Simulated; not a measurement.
# Cd2TeSe: from the listed structure to its properties, part 3 of 4

Aim: for Cd2TeSe, find the equilibrium cell, see whether it has a gap, which orbitals make up the states near it and how charge is shared and get the carriers' masses.

DFT r2SCAN, scalar-relativistic, plane waves, PAW. The steps go on from the part before.

## (5) Static run: bands, density of states and charges

input.yaml reads:

```yaml
crystal:
  lattice:
    - [4.4863534712, 0.0, 0.0]
    - [-2.2431767356, 3.8852960764, 0.0]
    - [0.0, 0.0, 7.3407319709]
  atoms:
    - { symbol: Cd, position: [0.6666666667, 0.3333333333, 0.4834930344] }
    - { symbol: Cd, position: [0.0, 0.0, 0.0151192683] }
    - { symbol: Te, position: [0.0, 0.0, 0.6278576971] }
    - { symbol: Se, position: [0.6666666667, 0.3333333333, 0.1215310002] }
basis:
  ecutwfc: 500
kpoints:
  mp_grid: { grid: [9, 9, 4] }
  band_path:
    path:
      - [[0.0, 0.0, 0.0], [0.5, 0.0, 0.0], [0.33333333, 0.33333333, 0.0], [0.0, 0.0, 0.0], [0.0, 0.0, 0.5], [0.5, 0.0, 0.5], [0.33333333, 0.33333333, 0.5], [0.0, 0.0, 0.5]]
      - [[0.5, 0.0, 0.5], [0.5, 0.0, 0.0]]
      - [[0.33333333, 0.33333333, 0.5], [0.33333333, 0.33333333, 0.0]]
    npoints: 14
hamiltonian:
  xc: r2scan
scf:
  occupations: { method: gaussian, width: 0.02 }
  n_extra_bands: 10
output:
  forces: true
  stress: true
  eigenvalues: true
  populations: true
  dos: { projected: true, de: 0.02, nscf_kmesh: { grid: [14, 14, 6] } }
  bader: true
```

Started as:

```
$ dft run input.yaml --threads 1 --pin off --max-ram 2560MiB --backend cpu --events-out ev --progress --plain --runs-dir out
```

The log of the run:

```text
Warning: RAYON_NUM_THREADS=1 ignored (pool sized by the plan → 1); use --threads N
scf.n_extra_bands = 10 over 36 filled bands (N_el = 72.0): the run solves 46 bands
Engine: dft, x86_64-unknown-linux-gnu
Pseudopotentials: kind: paw
Pseudopotential: Cd, paw, valence charge 20, recommended cutoff 500 eV (meta_gga), Cd.paw
Pseudopotential: Te, paw, valence charge 16, recommended cutoff 500 eV (meta_gga), Te.paw
Pseudopotential: Se, paw, valence charge 16, recommended cutoff 500 eV (meta_gga), Se.paw
Functional definition: r2SCAN
  parameter k0 = 0.174
  parameter k1 = 0.065
  parameter a1 = 4.9479
  exchange = r2scan_x(k0 = k0, k1 = k1, a1 = a1)
  correlation = r2scan_c
Crystal: 4 atoms, lattice volume = 127.955 Å³
Basis set: ecut = 500 eV, 3285 PW (Γ), exchange–correlation on 144×144×216 points (64 copies of the dense FFT grid, shifted against one another)
Bands: 46, of which v1, the nominal top of the filled ones, is band 36 counted from 1 (35 counted from 0)
Symmetry: 6 space group operations
Space group: P3m1 (ITA 156), of the structure as read, at distance tolerance 5.0e-5 Å
k-points: 43 of 324 (time reversal used)
Non-local potential: Cd, projectors of the file, l = 0: 3, l = 1: 2, l = 2: 2, l = 3: 1
Non-local potential: Te, projectors of the file, l = 0: 2, l = 1: 2, l = 2: 2, l = 3: 2
Non-local potential: Se, projectors of the file, l = 0: 2, l = 1: 2, l = 2: 3, l = 3: 1
PAW form: soft (Blöchl's): semilocal exchange-correlation on the pseudo side does not see the compensation charge
PAW frozen core: Cd, regenerated for the run's functional (the file was generated under x = pbe(κ = 0.804, μ = 0.2195149727645171), c = pbe(β = 0.06672455060314922))
PAW frozen core: Te, regenerated for the run's functional (the file was generated under x = pbe(κ = 0.804, μ = 0.2195149727645171), c = pbe(β = 0.06672455060314922))
PAW frozen core: Se, regenerated for the run's functional (the file was generated under x = pbe(κ = 0.804, μ = 0.2195149727645171), c = pbe(β = 0.06672455060314922))
PAW one-centre angular grid: Cd, 590 points (default); XC on 160 Gauss nodes
PAW one-centre angular grid: Te, 590 points (default); XC on 160 Gauss nodes
PAW one-centre angular grid: Se, 590 points (default); XC on 160 Gauss nodes
Initial density: superposition of atomic densities (neutral atoms: chi_scale 0, normalization atom), corrected by the library's trained network
Initial wavefunctions: pseudopotential atomic-orbital guess
Functional: x = r2scan, c = r2scan; τ floored in thin density (d = 2e-4 eV/Å³)
SCF iter   1: F=—  HF=-29011.877529 eV  |F-HF|=—  |Δ(HF+E_count)|=         —  Δρ=4.82e-3  dr2=1.90e-2  dr2_τ=2.55e-2  ethr=1.77e-3  ⟨swp⟩=7.3  Hψ=8162  notcnv=0  defer=11
preconditioner: auto → Resta (q_TF=auto, 2.479 Å⁻¹)  ε∞=3.3  [insulator: Δε(μ)=0.628 eV  Ē_g=13.040 eV  σ=0.020 eV  W_gap=1.00  n_scr=34 (ndim 8)  ℏωp=19.7 eV  f_vac=0.200  D(μ)=0.00/eV (n_scr^D=0)  ε∞_Penn≈3.3]
SCF iter   2: F=—  HF=-29011.890465 eV  |F-HF|=—  |Δ(HF+E_count)|=   1.29e-2  Δρ=2.60e-3  dr2=4.19e-3  dr2_τ=8.79e-4  ethr=2.64e-5  ⟨swp⟩=2.9  Hψ=3976  notcnv=0  defer=153
SCF iter   3: F=—  HF=-29011.892521 eV  |F-HF|=—  |Δ(HF+E_count)|=   2.06e-3  Δρ=8.33e-4  dr2=7.36e-4  dr2_τ=5.08e-5  ethr=5.82e-6  ⟨swp⟩=2.0  Hψ=2411  notcnv=0  defer=153
SCF iter   4: F=—  HF=-29011.892834 eV  |F-HF|=—  |Δ(HF+E_count)|=   3.12e-4  Δρ=1.70e-4  dr2=4.94e-5  dr2_τ=2.07e-6  ethr=1.02e-6  ⟨swp⟩=2.0  Hψ=3099  notcnv=0  defer=153
SCF iter   5: F=—  HF=-29011.892837 eV  |F-HF|=—  |Δ(HF+E_count)|=   3.79e-6  Δρ=6.29e-5  dr2=6.98e-6  dr2_τ=1.53e-7  ethr=6.86e-8  ⟨swp⟩=2.0  Hψ=3029  notcnv=0  defer=153
SCF iter   6: F=—  HF=-29011.892841 eV  |F-HF|=—  |Δ(HF+E_count)|=   3.61e-6  Δρ=2.25e-5  dr2=6.38e-7  dr2_τ=2.59e-8  ethr=9.69e-9  ⟨swp⟩=2.0  Hψ=2579  notcnv=0  defer=153
SCF iter   7: F=-29011.892841 eV  HF=-29011.892841 eV  |F-HF|=1.96e-8  |Δ(HF+E_count)|=   2.05e-7  Δρ=6.39e-6  dr2=6.37e-8  dr2_τ=2.13e-9  ethr=1.39e-10  ⟨swp⟩=10.8  Hψ=9915  notcnv=0
SCF 1 converged in 7 iterations: F = -29011.892841 eV  dr2 = 6.37e-8
NSCF: frozen V_eff on 129 k-points
NSCF: frozen V_eff on 128 k-points
SCF converged after 7 iterations
Free energy (F): -29011.892841 eV
Harris-Foulkes:  -29011.892841 eV  (|F-HF|=1.96e-8)
Internal energy: -29011.892841 eV  (E = F + TS)
E sigma→0 (E₀):  -29011.892841 eV
Fermi energy:    7.347926 eV
--- Per-component energies (eV) ---
  E_band       = -1780.683833
  E_kinetic    = 1309.266229
  E_local      = -12010.447093  (includes V_loc(G=0)·N_el)
  E_nonlocal   = -836.132592
  E_hartree    = 5863.555529
  E_xc         = -549.680578
  E_vxc        = -708.672288  (∫ρ·V_xc dr)
  E_paw        = -14824.603010  (= ΣΔE_a)
  E_vpaw       = -1308.559802  (= ΣTr[D̂ρ^β])
  E_aug_tail   = -0.000233  (compensation charges beyond the density's cutoff)
  E_vtau       = 46.734080  (kinetic-family band-sum trace: ∫τ·v_τ [+ j·A + Jᵃ·Aᵃ] dr)
  E_ewald      = -7961.241637
  E_core_change = -2.609456  (= ΣΔE_core)
  E_smearing   = -0.000000  (= −TS)
  E_closure    = 0.000000  (closes the sum)
  Σ components = -29011.892841   (vs F -29011.892841, Δ=0.00e0)
--- Forces (eV/Å), atoms counted from 1 ---
  atom   1  Cd     0.00000000    -0.00000000    -0.00054113
  atom   2  Cd     0.00000000     0.00000000    -0.00107201
  atom   3  Te    -0.00000000     0.00000000    -0.00064809
  atom   4  Se     0.00000000    -0.00000000     0.00230418
  max |Σ_I F_I| component: 4.30e-5 eV/Å
--- Stress (GPa, compression-positive) ---
        0.002667       0.000000       0.000000
        0.000000       0.002667       0.000000
        0.000000       0.000000       0.001031
  P = ⅓ Tr σ = 0.0021 GPa (0.021 kbar)
--- Band table (eV; the first three rows and the last of 43) ---
  k-point 0: bands = ["-97.9363", "-97.7912", "-58.1059", "-58.0887", "-58.0887", "-57.9507", "-57.9507", "-57.9346", "-40.8024", "-40.8024", "-40.7917", "-40.7911", "-40.7911", "-29.6457", "-29.6372", "-29.6372", "-29.6192", "-29.6192", "-6.0560", "-4.2077", "-1.5724", "-1.5724", "-1.5360", "-1.4166", "-1.4166", "-1.3066", "-1.3066", "-1.1669", "-1.1669", "-0.9217", "2.5028", "5.8371", "5.8371", "6.6694", "7.0151", "7.0151", "7.6803", "9.4332", "12.4462", "12.4462", "12.7303", "13.6231", "13.6231", "14.7793", "15.3544", "15.7756"]
  k-point 1: bands = ["-97.9363", "-97.7912", "-58.1059", "-58.0887", "-58.0887", "-57.9507", "-57.9507", "-57.9346", "-40.8024", "-40.8024", "-40.7917", "-40.7911", "-40.7911", "-29.6457", "-29.6372", "-29.6372", "-29.6192", "-29.6192", "-6.0471", "-4.2122", "-1.5708", "-1.5708", "-1.4969", "-1.4226", "-1.4226", "-1.3020", "-1.3020", "-1.1676", "-1.1676", "-1.0784", "2.9905", "5.5774", "5.8899", "5.8899", "6.9434", "6.9434", "8.4971", "9.6711", "12.2790", "12.5384", "12.5384", "13.3422", "13.3422", "14.0788", "15.5346", "16.2300"]
  k-point 2: bands = ["-97.9363", "-97.7912", "-58.1059", "-58.0887", "-58.0887", "-57.9507", "-57.9507", "-57.9346", "-40.8024", "-40.8024", "-40.7917", "-40.7911", "-40.7911", "-29.6457", "-29.6372", "-29.6372", "-29.6192", "-29.6192", "-6.0380", "-4.2169", "-1.5691", "-1.5691", "-1.4284", "-1.4284", "-1.4010", "-1.2975", "-1.2975", "-1.2790", "-1.1685", "-1.1685", "4.1212", "4.1846", "5.9505", "5.9505", "6.8640", "6.8640", "8.9177", "9.9589", "12.1858", "12.7879", "12.7879", "12.9301", "12.9301", "13.2015", "15.9279", "16.4257"]
  k-point 42: bands = ["-97.9363", "-97.7912", "-58.1059", "-58.0888", "-58.0888", "-57.9508", "-57.9508", "-57.9346", "-40.8024", "-40.8024", "-40.7917", "-40.7911", "-40.7911", "-29.6452", "-29.6375", "-29.6373", "-29.6188", "-29.6187", "-5.8204", "-3.8880", "-1.4679", "-1.4589", "-1.3965", "-1.3439", "-1.3114", "-1.2915", "-1.1992", "-1.1896", "-0.9033", "-0.6345", "2.6498", "2.8145", "4.1895", "4.6310", "5.4955", "5.8710", "10.3355", "10.6233", "12.0861", "12.5757", "12.9093", "13.6682", "15.1418", "15.3247", "15.5049", "15.6548"]
--- Löwdin populations: 4 sites ---
  site symbol       q [e]
     0     Cd     18.7968
     1     Cd     18.7607
     2     Te     16.9875
     3     Se     17.0773
  spilling = 0.005244 (of n_electrons = 72.000000)
--- Bader charges: 4 sites ---
  site symbol  charge [e]  shift [e]
     0     Cd      0.6536     0.0019
     1     Cd      0.7939     0.0017
     2     Te     -0.6232     0.0015
     3     Se     -0.8243     0.0022
  estimated error of the sums over rays = 3.4e-4 e
```

Run time: 1.8 min. Hardware: 1 thread of Intel Xeon 6975P-C (Granite Rapids), shared host; peak memory 1.1 GiB.

Site by site:

| atom | Löwdin electrons | Bader charge (e) | Bader volume (Å³) |
| --- | --- | --- | --- |
| Cd1 | 18.80 | +0.65 | 23.6 |
| Cd2 | 18.76 | +0.79 | 23.6 |
| Te3 | 16.99 | -0.62 | 43.5 |
| Se4 | 17.08 | -0.82 | 37.0 |

The Löwdin counts miss 0.38 of the 72 electrons, which the atomic orbitals do not span, so they are no charges.

From bands.tsv, the levels nearest the gap at the path's corners, in eV from the valence-band top:

| point | band 33 | band 34 | band 35 | band 36 | band 37 | band 38 | band 39 | band 40 |
| --- | --- | --- | --- | --- | --- | --- | --- | --- |
| Γ | -1.18 | -0.35 | 0.00 | 0.00 | 0.67 | 2.42 | 5.43 | 5.43 |
| M | -2.83 | -2.13 | -1.55 | -0.83 | 2.84 | 3.18 | 4.47 | 5.98 |
| K | -3.21 | -2.21 | -1.95 | -1.85 | 3.83 | 4.28 | 4.68 | 6.75 |
| Γ | -1.18 | -0.35 | 0.00 | 0.00 | 0.67 | 2.42 | 5.43 | 5.43 |
| A | -1.06 | -1.06 | -0.15 | -0.15 | 1.90 | 2.94 | 5.17 | 5.77 |
| L | -1.90 | -1.75 | -1.41 | -1.15 | 2.55 | 2.88 | 4.41 | 4.50 |
| H | -2.82 | -2.38 | -1.52 | -1.14 | 3.32 | 3.61 | 5.07 | 5.56 |
| A | -1.06 | -1.06 | -0.15 | -0.15 | 1.90 | 2.94 | 5.17 | 5.77 |
| L | -1.90 | -1.75 | -1.41 | -1.15 | 2.55 | 2.88 | 4.41 | 4.50 |
| M | -2.83 | -2.13 | -1.55 | -0.83 | 2.84 | 3.18 | 4.47 | 5.98 |
| H | -2.82 | -2.38 | -1.52 | -1.14 | 3.32 | 3.61 | 5.07 | 5.56 |
| K | -3.21 | -2.21 | -1.95 | -1.85 | 3.83 | 4.28 | 4.68 | 6.75 |

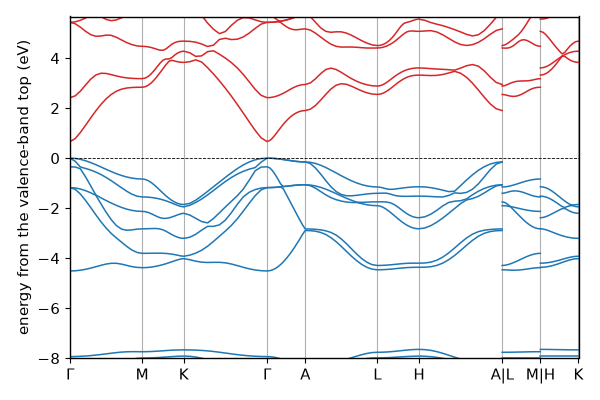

Bands along the path; filled bands blue, empty bands red. Deeper bands lie below the window drawn.

Counts of states by energy window (eV from the valence-band top), total and by projection:

```csv
from,to,total,Cd 5s,Cd 4d,Te 5p,Se 4p
-8,-7,2.27,0.03,1.97,0.01,0.01
-7,-6,0.00,0.00,0.00,0.00,0.00
-6,-5,0.00,0.00,0.00,0.00,0.00
-5,-4,1.90,0.63,0.03,0.51,0.68
-4,-3,1.62,0.42,0.05,0.48,0.55
-3,-2,2.70,0.12,0.08,0.85,1.51
-2,-1,4.24,0.05,0.15,1.96,1.90
-1,0,1.54,0.01,0.06,1.11,0.30
0,1,0.00,0.00,0.00,0.00,0.00
1,2,0.12,0.07,0.00,0.01,0.02
2,3,1.17,0.55,0.00,0.12,0.16
3,4,2.51,1.05,0.00,0.35,0.29
4,5,2.29,0.25,0.00,0.12,0.11
5,6,2.84,0.17,0.00,0.09,0.07
```

Below -8 eV lie 58 or so more states.

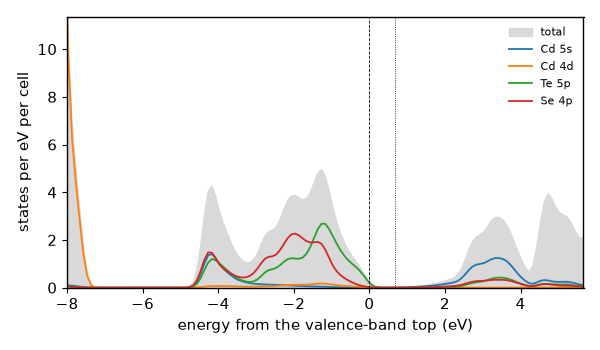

Total and projected density of states, smoothed over about 0.40 eV. The dotted line marks the lowest empty level found on the path.

## (6) Seeking the band edges over the whole zone

input.yaml reads:

```yaml
crystal:
  lattice:
    - [4.4863534712, 0.0, 0.0]
    - [-2.2431767356, 3.8852960764, 0.0]
    - [0.0, 0.0, 7.3407319709]
  atoms:
    - { symbol: Cd, position: [0.6666666667, 0.3333333333, 0.4834930344] }
    - { symbol: Cd, position: [0.0, 0.0, 0.0151192683] }
    - { symbol: Te, position: [0.0, 0.0, 0.6278576971] }
    - { symbol: Se, position: [0.6666666667, 0.3333333333, 0.1215310002] }
basis:
  ecutwfc: 500
kpoints:
  mp_grid: { grid: [9, 9, 4] }
  band_path: { path: [VBM, CBM], npoints: 2 }
hamiltonian:
  xc: r2scan
scf:
  occupations: { method: gaussian, width: 0.02 }
output:
  forces: false
  stress: false
  eigenvalues: true
checkpoint:
  read: start.run
  write: ck
  compress: false
  write_wavefunctions: false
  write_every: 100000
```

Started as:

```
$ dft run input.yaml --threads 1 --pin off --max-ram 2560MiB --backend cpu --events-out ev --progress --plain --runs-dir out
```

The log of the run, shortened:

```text
[...]
SCF converged after 3 iterations
Free energy (F): -29011.892841 eV
[...]
E sigma→0 (E₀):  -29011.892841 eV
Fermi energy:    7.347848 eV
[...]
--- Band table (eV; the first three rows and the last of 43) ---
[...]
```

Run time: 34 s. Hardware: 1 thread of Intel Xeon 6975P-C (Granite Rapids), shared host; peak memory 0.79 GiB.

start.run is the saved state of the run that this one goes on from.

[end of part 3 of 4]
